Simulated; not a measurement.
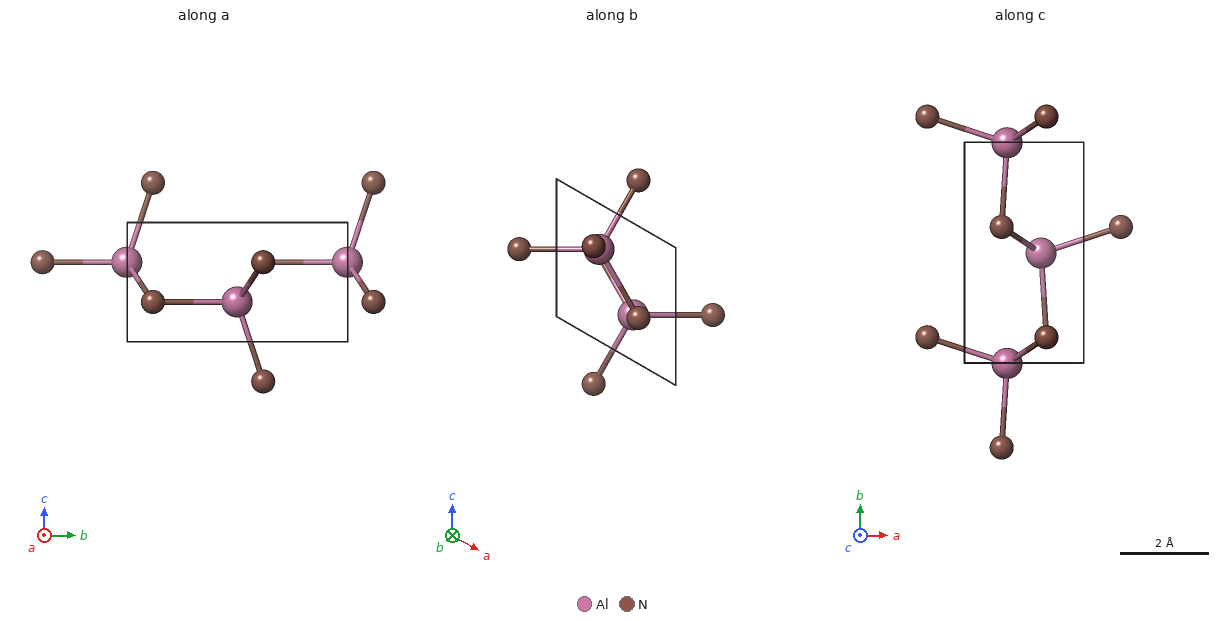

The image is a ball-and-stick drawing of a crystal, viewed along the a axis, along the b axis and along the c axis. The conventional unit cell is drawn as a box. Some neighbours outside the box are added.

The box has a = 3.130 Å, b = 5.018 Å, c = 3.130 Å, α = 90.00°, β = 120.00°, γ = 90.00°.

Sticks mark Al–N up to 2.39 Å (cut-off distances).

The composition is AlN.

Determine the space group.

Answer. P2_1 (No. 4), with Al on 2a and N on 2a.

To which atoms is each Al bonded?

Answer. Each Al has four N in a tetrahedral arrangement at about 1.9 Å.

How do the bonded atoms link up through the crystal?

Answer. The bonds build a three-dimensional framework.

The model was built from a structure as deposited in the Crystallography Open Database. The cell was then strained or its atoms displaced on purpose. It was run through an electronic-structure code as a DFT input.

The PBE single point behind this (8 atoms in its input) took 14 s of wall time on 2 threads of AMD EPYC 7R43 (Zen 3), with a peak memory of 0.56 GiB. The host was shared, so the time is rough. The program was a development build.
